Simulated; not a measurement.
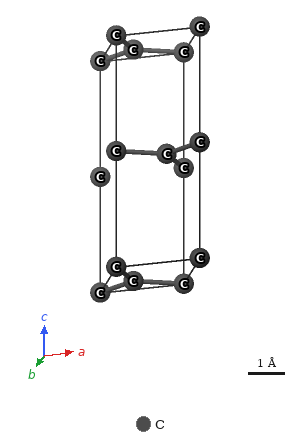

Normal modes of solid C, at the zone centre. Style: ball-and-stick. Shown: the cell of the calculation, from a free direction.

Theory: DFT PBE+D3(BJ), scalar-relativistic, plane waves, PAW.

Input
```yaml
crystal:
  lattice:
    - [2.4649796689, 0.0, 0.0]
    - [-1.2324898345, 2.1347350131, 0.0]
    - [0.0, 0.0, 6.7384331569]
  atoms:
    - { symbol: C, position: [0.0, 0.0, 0.0025] }
    - { symbol: C, position: [0.0, 0.0, 0.5025] }
    - { symbol: C, position: [0.3333333333, 0.6666666667, 0.0025] }
    - { symbol: C, position: [0.6666666667, 0.3333333333, 0.5025] }
basis:
  ecutwfc: 420
kpoints:
  mp_grid: { grid: [18, 18, 6] }
hamiltonian:
  xc: pbe
  dispersion: d3bj
scf:
  occupations: { method: fermi_dirac, width: 0.15 }
output:
  eigenvalues: true
phonons:
  method: dfpt
  eigenvectors: true
```

Run as
```bash
dft run input.yaml --threads 1 --pin off --max-ram 3072MiB --backend cpu --events-out ev --progress --plain --runs-dir out
```

The frequencies depend somewhat on the k-mesh and the smearing.

> List the optical modes.

The calculation's cell holds 4 atoms, so there are 9 optical modes, in 6 levels. The optical modes span 2E₂g + 2B₁g + A₂u + E₁u. No level is unstable.

```
level  symmetry  frequency (cm⁻¹)         activity
    1       E₂g                38     Raman-active
    2       B₁g               120           silent
    3       B₁g               866           silent
    4       A₂u               871  infrared-active
    5       E₂g              1559     Raman-active
    6       E₁u              1563  infrared-active
```

In this calculation the crystal has no gap, so free carriers would screen its infrared response.

The modes drawn as arrows (one member of each degenerate set):

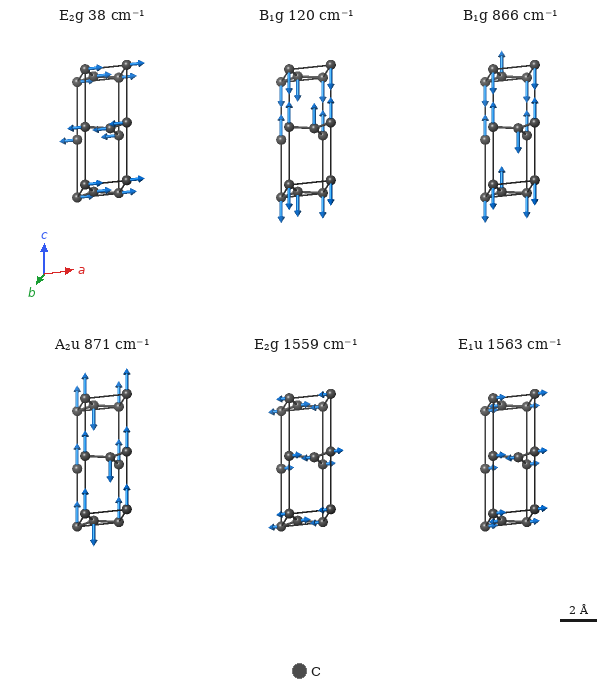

A run of the PBE+D3(BJ) phonon calculation behind this took 26 s on one thread of AMD EPYC 9R45 (Zen 5), with a peak memory of 1 GiB. The host was shared, so the time is rough. The program was a development build.
